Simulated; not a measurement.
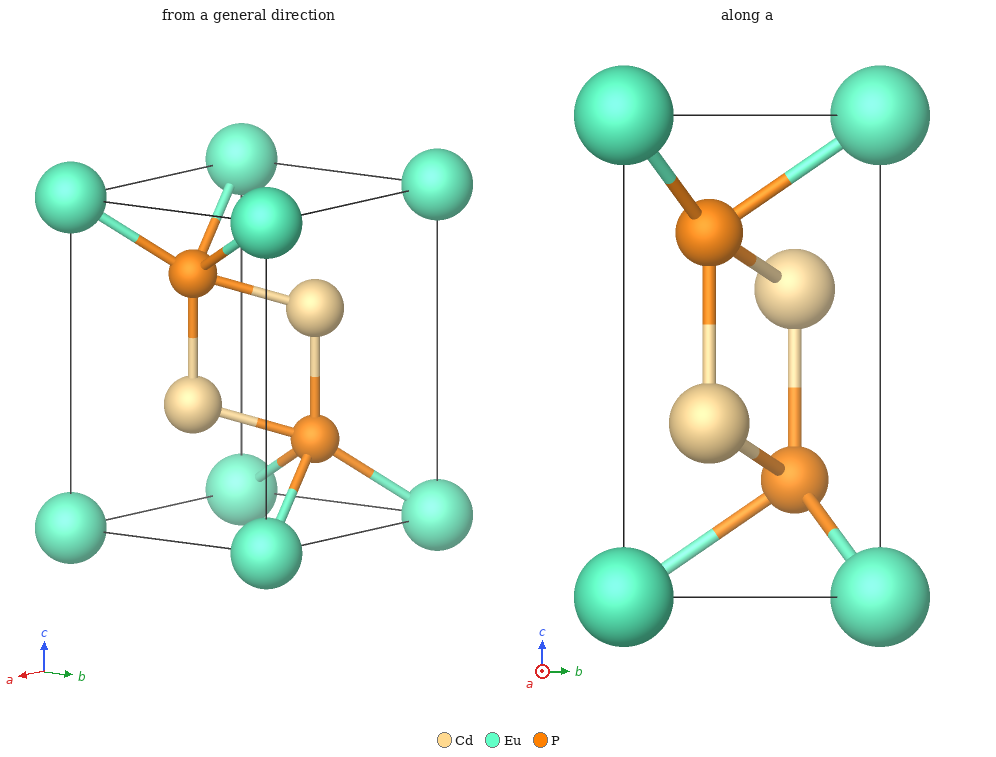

Drawn in the ball-and-stick manner and seen from a general direction and along the a axis. The frame is the conventional unit cell; atoms at its boundary are shown with their periodic copies.

> What ratio of elements does the structure have?

EuCd$_{2}$P$_{2}$. The cell holds 1 Eu, 2 Cd, 2 P, counting shared atoms by their share.

> Lattice type?

Primitive hexagonal lattice; the crystal system is trigonal.

> What is the Hermann-Mauguin symbol of the space group?

P-3m1 (No. 164), with Cd on 2d, Eu on 1a and P on 2d.

> Which prototype does it follow?

CaAl₂Si₂ type.

> How far does the bonding extend?

The bonds build a three-dimensional framework.

Starting structure: a structure listed in the Materials Project. The picture shows the end point of a geometry optimisation with DFT PBE, scalar-relativistic, plane waves, PAW.

The PBE cell relaxation behind this (5 atoms in its input) needed 26 s (wall time) on 8 threads of Arm Neoverse V1, with a peak memory of 0.8 GiB. The host was shared, so the time is rough. The program was a development build.
